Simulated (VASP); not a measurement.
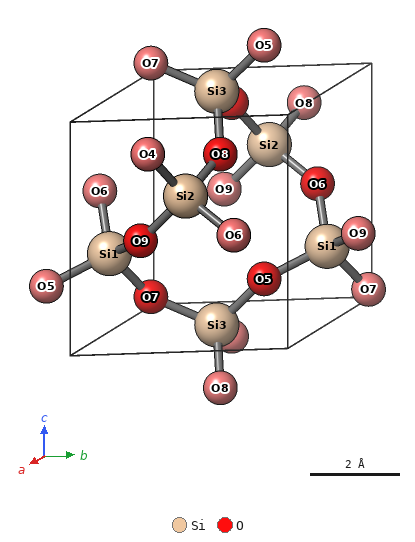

Fig. 1: The starting structure (ball-and-stick view of the cell of the calculation, seen slightly off an axis; neighbours outside the cell are drawn fainter; atoms are numbered from 1 in the order of the input).

# Run report: SiO2, geometry relaxation (part 1 of 2)

- system: SiO2 (9 atoms in the cell)
- method: Kohn-Sham DFT of a periodic cell, PBEsol, VASP PAW PBE potentials, recommended, no spin polarisation (VASP 6.6.1)

The structure derives from an entry of the Crystallography Open Database.

### OSZICAR
```
N       E                     dE             d eps       ncg     rms          rms(c)
DAV:   1     0.331188773107E+03    0.33119E+03   -0.27631E+04  1566   0.171E+03
DAV:   2    -0.606867896180E+02   -0.39188E+03   -0.38252E+03  2101   0.353E+02
DAV:   3    -0.823432308058E+02   -0.21656E+02   -0.21592E+02  1831   0.936E+01
DAV:   4    -0.826328870731E+02   -0.28966E+00   -0.28915E+00  1868   0.117E+01
DAV:   5    -0.826382472339E+02   -0.53602E-02   -0.53578E-02  1796   0.158E+00    0.244E+01
DAV:   6    -0.741105340590E+02    0.85277E+01   -0.38331E+01  1796   0.344E+01    0.117E+01
DAV:   7    -0.740510281784E+02    0.59506E-01   -0.92814E-01  1904   0.531E+00    0.449E+00
DAV:   8    -0.740230480572E+02    0.27980E-01   -0.43964E-02  1806   0.180E+00    0.145E+00
DAV:   9    -0.740284640646E+02   -0.54160E-02   -0.15439E-02  1811   0.106E+00    0.347E-01
DAV:  10    -0.740301752374E+02   -0.17112E-02   -0.41701E-03  1816   0.374E-01    0.974E-02
DAV:  11    -0.740300746914E+02    0.10055E-03   -0.14642E-03  1826   0.229E-01    0.223E-02
DAV:  12    -0.740300789062E+02   -0.42148E-05   -0.48898E-05  1821   0.458E-02    0.149E-02
DAV:  13    -0.740300828348E+02   -0.39286E-05   -0.16497E-05  1821   0.229E-02    0.357E-03
DAV:  14    -0.740300832535E+02   -0.41873E-06   -0.69007E-07  1807   0.517E-03    0.852E-04
DAV:  15    -0.740300832451E+02    0.84292E-08   -0.54860E-08  1188   0.138E-03
   1 F= -.74030083E+02 E0= -.74030083E+02  d E =-.740301E+02
       N       E                     dE             d eps       ncg     rms          rms(c)
DAV:   1    -0.740300588946E+02    0.24359E-04   -0.68360E-03  1716   0.585E-01    0.397E-02
DAV:   2    -0.740300694092E+02   -0.10515E-04   -0.20940E-04  1826   0.944E-02    0.132E-02
DAV:   3    -0.740300650244E+02    0.43848E-05   -0.47843E-06  1836   0.187E-02    0.663E-03
DAV:   4    -0.740300639398E+02    0.10846E-05   -0.46710E-06  1826   0.161E-02    0.103E-03
DAV:   5    -0.740300640240E+02   -0.84282E-07   -0.72713E-07  1625   0.578E-03
   2 F= -.74030064E+02 E0= -.74030064E+02  d E =0.192211E-04
       N       E                     dE             d eps       ncg     rms          rms(c)
DAV:   1    -0.740300860108E+02   -0.22071E-04   -0.32395E-03  1686   0.403E-01    0.267E-02
DAV:   2    -0.740300908808E+02   -0.48700E-05   -0.98761E-05  1826   0.649E-02    0.911E-03
DAV:   3    -0.740300887745E+02    0.21063E-05   -0.22696E-06  1836   0.129E-02    0.465E-03
DAV:   4    -0.740300882266E+02    0.54788E-06   -0.22562E-06  1826   0.112E-02    0.717E-04
DAV:   5    -0.740300882406E+02   -0.13943E-07   -0.35448E-07  1530   0.404E-03
   3 F= -.74030088E+02 E0= -.74030088E+02  d E =-.499547E-05
```

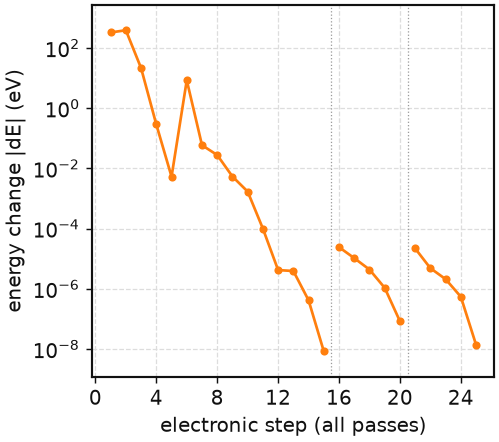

Fig. 2: Convergence of the self-consistent field: energy change |dE| against the electronic step. Each stretch between dotted lines is the SCF of one geometry step of a relaxation. The 3 ionic steps take 5 to 15 electronic steps each. The density is held fixed in the first few steps, and dE rises again when its update begins.

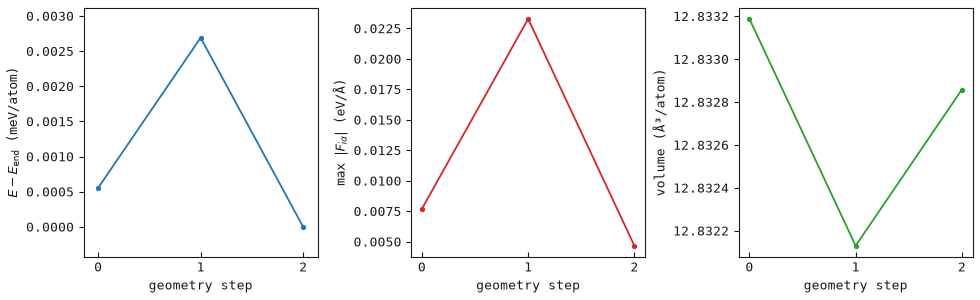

Fig. 3: Progress of the relaxation, step by step (steps are counted from 0). The energy falls by next to nothing (0.0 meV per atom) in 2 geometry steps. Largest force component: 0.0077 eV/Å at the start, 0.0047 eV/Å at the end. No atom moves by more than 0.005 Å. The lattice vectors keep their values. The space group stays P3_121 (No. 152). (Atoms are counted from 1 in the order of the input.)

### Parts of OUTCAR
```
SYSTEM = SiO2
   PREC = Accurate
   ENCUT = 600
   EDIFF = 1E-7
   ISMEAR = 0
   LREAL = .FALSE.
   LASPH = .TRUE.
   NELM = 80
   ISIF = 3
   GGA = PS
   IBRION = 2
   NSW = 90
   EDIFFG = -0.005

 ion  position               nearest neighbor table
   1  0.530  0.000  0.333-   5 1.62   9 1.62   7 1.62   6 1.62   3 3.08   3 3.08   2 3.08   2 3.08

   2  0.000  0.530  0.667-   6 1.62   8 1.62   4 1.62   9 1.62   3 3.08   3 3.08   1 3.08   1 3.08

   3  0.470  0.470  0.000-   7 1.62   4 1.62   5 1.62   8 1.62   1 3.08   1 3.08   2 3.08   2 3.08

   4  0.145  0.413  0.882-   3 1.62   2 1.62
   5  0.587  0.732  0.215-   1 1.62   3 1.62
   6  0.268  0.855  0.548-   2 1.62   1 1.62
   7  0.413  0.145  0.118-   3 1.62   1 1.62
   8  0.732  0.587  0.785-   2 1.62   3 1.62
   9  0.855  0.268  0.452-   1 1.62   2 1.62

  LATTYP: Found a hexagonal cell.
 ALAT       =     4.9492615053
 C/A-ratio  =     1.1000824215

  Lattice vectors:

 A1 = (   4.9492615053,   0.0000000000,   0.0000000000)
 A2 = (  -2.4746307526,   4.2861861935,   0.0000000000)
 A3 = (   0.0000000000,   0.0000000000,   5.4445955816)

Analysis of symmetry for initial positions (statically):
=====================================================================
 Subroutine PRICEL returns:
 Original cell was already a primitive cell.

 Routine SETGRP: Setting up the symmetry group for a
 hexagonal supercell.

 Subroutine GETGRP returns: Found  6 space group operations
 (whereof  2 operations were pure point group operations)
 out of a pool of 24 trial point group operations.

The static configuration has the point symmetry C_2 .
 The point group associated with its full space group is D_3 .

Analysis of symmetry for dynamics (positions and initial velocities):
=====================================================================
 Subroutine PRICEL returns:
 Original cell was already a primitive cell.

 Routine SETGRP: Setting up the symmetry group for a
 hexagonal supercell.

 Subroutine GETGRP returns: Found  6 space group operations
 (whereof  2 operations were pure point group operations)
 out of a pool of 24 trial point group operations.

The dynamic configuration has the point symmetry C_2 .
 The point group associated with its full space group is D_3 .

 Subroutine INISYM returns: Found  6 space group operations
 (whereof  2 operations are pure point group operations),
 and found     1 'primitive' translations

----------------------------------------------------------------------------------------

                                     Primitive cell

  volume of cell :     115.4987

  direct lattice vectors                    reciprocal lattice vectors
     4.949261505  0.000000000  0.000000000     0.202050346  0.116653822  0.000000000
    -2.474630753  4.286186193  0.000000000     0.000000000  0.233307643  0.000000000
     0.000000000  0.000000000  5.444595582     0.000000000  0.000000000  0.183668371

  length of vectors
     4.949261505  4.949261505  5.444595582     0.233307643  0.233307643  0.183668371

  position of ions in fractional coordinates (direct lattice)
     0.530202431  0.000000000  0.333333333
     1.000000000  0.530202431  0.666666667
     0.469797569  0.469797569  0.000000000
     0.145074773  0.412808104  0.881511762
     0.587191896  0.732266669  0.214845096
     0.267733331  0.854925227  0.548178429
     0.412808104  0.145074773  0.118488238
     0.732266669  0.587191896  0.785154904
     0.854925227  0.267733331  0.451821571

  ion indices of the primitive-cell ions
   primitive index   ion index
                 1           1
                 2           2
                 3           3
                 4           4
                 5           5
                 6           6
                 7           7
                 8           8
                 9           9

----------------------------------------------------------------------------------------

 KPOINTS: regular mesh

Automatic generation of k-mesh.
 Grid dimensions read from file:
 generate k-points for:    6    6    5

 Generating k-lattice:

  Cartesian coordinates                     Fractional coordinates (reciprocal lattice)
     0.033675058  0.019442304  0.000000000     0.166666667  0.000000000  0.000000000
     0.000000000  0.038884607  0.000000000     0.000000000  0.166666667  0.000000000
     0.000000000  0.000000000  0.036733674     0.000000000  0.000000000  0.200000000

  Length of vectors
     0.038884607  0.038884607  0.036733674

  Shift w.r.t. Gamma in fractional coordinates (k-lattice)
     0.000000000  0.000000000  0.000000000

 Subroutine IBZKPT returns following result:
 ===========================================

 Found     27 irreducible k-points:

 Following reciprocal coordinates:
            Coordinates               Weight
  0.000000  0.000000  0.000000      1.000000
  0.166667 -0.000000  0.000000      6.000000
  0.333333  0.000000  0.000000      6.000000
  0.500000  0.000000  0.000000      3.000000
  0.166667  0.166667  0.000000      6.000000
  0.333333  0.166667  0.000000     12.000000
  0.333333  0.333333  0.000000      2.000000
  0.000000  0.000000  0.200000      2.000000
  0.166667 -0.000000  0.200000      6.000000
  0.000000  0.166667  0.200000      6.000000
  0.333333  0.000000  0.200000      6.000000
  0.000000  0.333333  0.200000      6.000000
  0.500000  0.000000  0.200000      6.000000
  0.166667  0.166667  0.200000     12.000000
  0.333333  0.166667  0.200000     12.000000
 -0.166667  0.500000  0.200000     12.000000
  0.333333  0.333333  0.200000      4.000000
  0.000000  0.000000  0.400000      2.000000
  0.166667 -0.000000  0.400000      6.000000
  0.000000  0.166667  0.400000      6.000000
  0.333333  0.000000  0.400000      6.000000
  0.000000  0.333333  0.400000      6.000000
  0.500000  0.000000  0.400000      6.000000
  0.166667  0.166667  0.400000     12.000000
 [... further k-points ...]
   k-points           NKPTS =     27   k-points in BZ     NKDIM =     27   number of bands    NBANDS=     29
   number of dos      NEDOS =    301   number of ions     NIONS =      9
   total plane-waves  NPLWV =  76800
   dimension x,y,z NGX =    40 NGY =   40 NGZ =   48
   dimension x,y,z NGXF=    80 NGYF=   80 NGZF=   96
   ions per type =               3   6
   NGX,Y,Z   is equivalent  to a cutoff of  13.44, 13.44, 14.66 a.u.
   NGXF,Y,Z  is equivalent  to a cutoff of  26.87, 26.87, 29.31 a.u.
 SYSTEM =  SiO2
   PREC   = accura    normal or accurate (medium, high low for compatibility)
   ISTART =      0    job   : 0-new  1-cont  2-samecut
   ICHARG =      2    charge: 1-file 2-atom 10-const
   ISPIN  =      1    spin polarized calculation?
   LNONCOLLINEAR =      F non collinear calculations
   LSORBIT =      F    spin-orbit coupling
   LASPH  =      T    aspherical Exc in radial PAW
   ENCUT  =  600.0 eV  44.10 Ry    6.64 a.u.   9.88  9.88 10.87*2*pi/ulx,y,z
   NELM   =     80;   NELMIN=  2; NELMDL= -5     # of ELM steps
   EDIFF  = 0.1E-06   stopping-criterion for ELM
   LREAL  =      F    real-space projection
   EDIFFG = -.5E-02   stopping-criterion for IOM
   NSW    =     90    number of steps for IOM
   IBRION =      2    ionic relax: 0-MD 1-quasi-New 2-CG
   NFREE  =      1    steps in history (QN), initial steepest desc. (CG)
   ISIF   =      3    stress and relaxation
   ISYM   =      2    0-nonsym 1-usesym 2-fastsym
   POTIM  = 0.5000    time-step for ionic-motion
   TEBEG  =    0.0;   TEEND  =   0.0 temperature during run
   PSTRESS=    0.0 pullay stress
   NELECT =      48.0000    total number of electrons
   NUPDOWN=      -1.0000    fix difference up-down
   EMIN   =  10.00;   EMAX   =-10.00  energy-range for DOS
   EFERMI =   0.00;   METHOD = LEGACY
   ISMEAR =     0;   SIGMA  =   0.03  broadening in eV -4-tet -1-fermi 0-gaus
   EFERMI_NEDOS =   21; number of points for ismear=-14 and -15
   IALGO  =     38    algorithm
   IMIX   =      4    mixing-type and parameters
     AMIX     =   0.40;   BMIX     =  1.00
     AMIX_MAG =   1.60;   BMIX_MAG =  1.00
  volume/ion in A,a.u.               =      12.83        86.60
  Fermi-wavevector in a.u.,A,eV,Ry     =   1.221695  2.308669 20.307230  1.492539
  Thomas-Fermi vector in A             =   2.356868
   LORBIT       =      0    0 simple, 1 ext, 2 COOP (PROOUT), +10 PAW based schemes
   GGA     = PS    functional components
   LHFCALC =     F    Hartree Fock is set to
   AEXX    =    0.0000 exact exchange contribution
   IVDW    =     0    specifies the selected vdW correction
   LEPSILON=     F    determine dielectric tensor
   LRPA    =     F    only Hartree local field effects (RPA)
 conjugate gradient relaxation of ions
 non-spin polarized calculation
 Gauss-broadening in eV      SIGMA  =   0.03
  energy-cutoff  :      600.00
  volume of cell :      115.50
 maximum number of plane-waves:      3876
   NGX = 19   NGY = 19   NGZ = 21

--------------------------------------- Ionic step        1  -------------------------------------------

 number of electron      48.0000005 magnetization

 Free energy of the ion-electron system (eV)
  ---------------------------------------------------
  ext. energy  EPLUGINS =         0.00000000
  ---------------------------------------------------
  free energy    TOTEN  =       -74.03008325 eV

  energy without entropy =      -74.03008325  energy(sigma->0) =      -74.03008325

------------------------ aborting loop because EDIFF is reached ----------------------------------------

  FORCE on cell =-STRESS in cart. coord.  units (eV):
  Direction    XX          YY          ZZ          XY          YZ          ZX
  --------------------------------------------------------------------------------------
  -------------------------------------------------------------------------------------
  Total        0.0037723      0.0037723     -0.0229188      0.0000000      0.0000000      0.0000000
  in kB        0.0523293      0.0523293     -0.3179253      0.0000000      0.0000000      0.0000000
  external PRESSURE =      -0.0710889 kB  Pullay stress =       0.0000000 kB

 VOLUME and BASIS-vectors are now :
 -----------------------------------------------------------------------------
  energy-cutoff  :      600.00
  volume of cell :      115.50
      direct lattice vectors                 reciprocal lattice vectors
     4.949261505  0.000000000  0.000000000     0.202050346  0.116653822  0.000000000
    -2.474630753  4.286186193  0.000000000     0.000000000  0.233307643  0.000000000
     0.000000000  0.000000000  5.444595582     0.000000000  0.000000000  0.183668371

 POSITION                                       TOTAL-FORCE (eV/Angst)
 -----------------------------------------------------------------------------------
      2.62411      0.00000      1.81487        -0.007698      0.000000     -0.000000
     -1.31206      2.27255      3.62973         0.003849     -0.006666     -0.000000
      1.16258      2.01364      0.00000         0.003849      0.006666      0.000000
     -0.30353      1.76937      4.79948        -0.005388     -0.004359     -0.004734
      1.09408      3.13863      1.16974         0.006469     -0.002487     -0.004734
     -0.79054      3.66437      2.98461        -0.001081      0.006845     -0.004734
      1.68409      0.62182      0.64512        -0.001081     -0.006845      0.004734
      2.17110      2.51681      4.27485        -0.005388      0.004359      0.004734
      3.56871      1.14755      2.45999         0.006469      0.002487      0.004734
 -----------------------------------------------------------------------------------
    total drift:                                0.000001      0.000002      0.000000

  FREE ENERGIE OF THE ION-ELECTRON SYSTEM (eV)
  ---------------------------------------------------
  free  energy   TOTEN  =       -74.0300832451 eV

  energy  without entropy=      -74.0300832451  energy(sigma->0) =      -74.03008325

--------------------------------------- Ionic step        2  -------------------------------------------

 number of electron      48.0000006 magnetization
```

The PBEsol cell relaxation behind this (9 atoms in its input) needed 44 s on 4 MPI ranks of Intel Xeon 6975P-C (Granite Rapids). The command was `mpirun -np 4 vasp_std > vasp.out`. The host was shared, so the time is rough.
